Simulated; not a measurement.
System: Sc, space group Fm-3m (No. 225).

Structure:
```yaml
crystal:
  lattice:
    - [0.00000, 2.27050, 2.27050]
    - [2.27050, 0.00000, 2.27050]
    - [2.27050, 2.27050, 0.00000]
  atoms:
    - { symbol: Sc, position: [0.00000, 0.00000, 0.00000] }
```

Calculation: homogeneous strain of a crystal along one Voigt pattern with engineering shear, fractional coordinates fixed, by plane-wave density functional theory with PAW datasets, free energies less that of the undisturbed cell; scalar-relativistic. Level: PBEsol, no spin polarisation.

```
       setting                                                          value
   wave cutoff                                                         420 eV
        k mesh                                                       18×18×18
   occupations                                                       Gaussian
smearing width                                                        0.15 eV
       k shift                                         (0, 0, 0) (mesh steps)
         start                                                       as given
strain pattern  (1, 0, 0, 0, 0, 0) (xx yy zz yz xz xy with engineering shear)
```

Predict the energy change and tensile stress summed over the strain pattern against strain. The strain takes the values −0.0600, −0.0450, −0.0300, −0.0150, 0.0000, 0.0150, 0.0300, 0.0450, 0.0525, 0.0600.

The energy change is 24.89 meV/atom at strain −0.0600 and 14.68 meV/atom at 0.0600; the lowest computed point is at strain 0.0000 (0.00 meV/atom). The tensile stress summed over the strain pattern rises from −5.357 GPa at strain −0.0600 to 3.707 GPa at 0.0600, and changes sign near 0.006. The slope of stress against strain at the start, which at zero pressure is the clamped-ion constant C11, is 74.9 GPa.

```tsv
strain	energy change (meV/atom)	tensile stress summed over the strain pattern (GPa)
-0.0600	24.89	-5.357
-0.0450	14.59	-4.050
-0.0300	7.09	-2.803
-0.0150	2.26	-1.609
0.0000	0.00	-0.462
0.0150	0.20	0.641
0.0300	2.78	1.702
0.0450	7.63	2.723
0.0525	10.89	3.219
0.0600	14.68	3.707
```

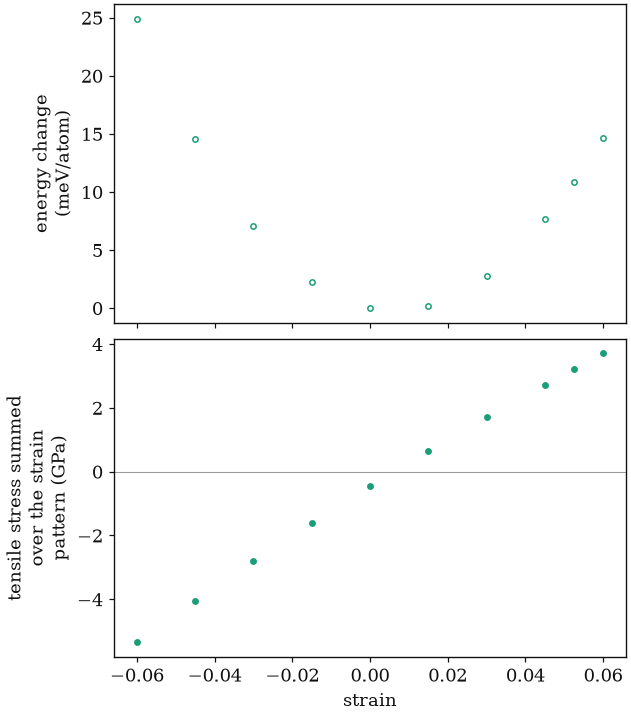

Limits of the calculation: reference crystal is not relaxed.

Run times: 10 of the runs behind this (PBEsol single point) needed 3.6 to 7.8 s of wall time each (median 5.9 s), on one thread of Arm Neoverse V1. Launch command: `dft run input.yaml --threads 1 --pin off --max-ram 2560MiB --backend cpu --events-out ev --progress --plain --runs-dir out`. The hosts were shared, so the times are rough. The program was a development build.
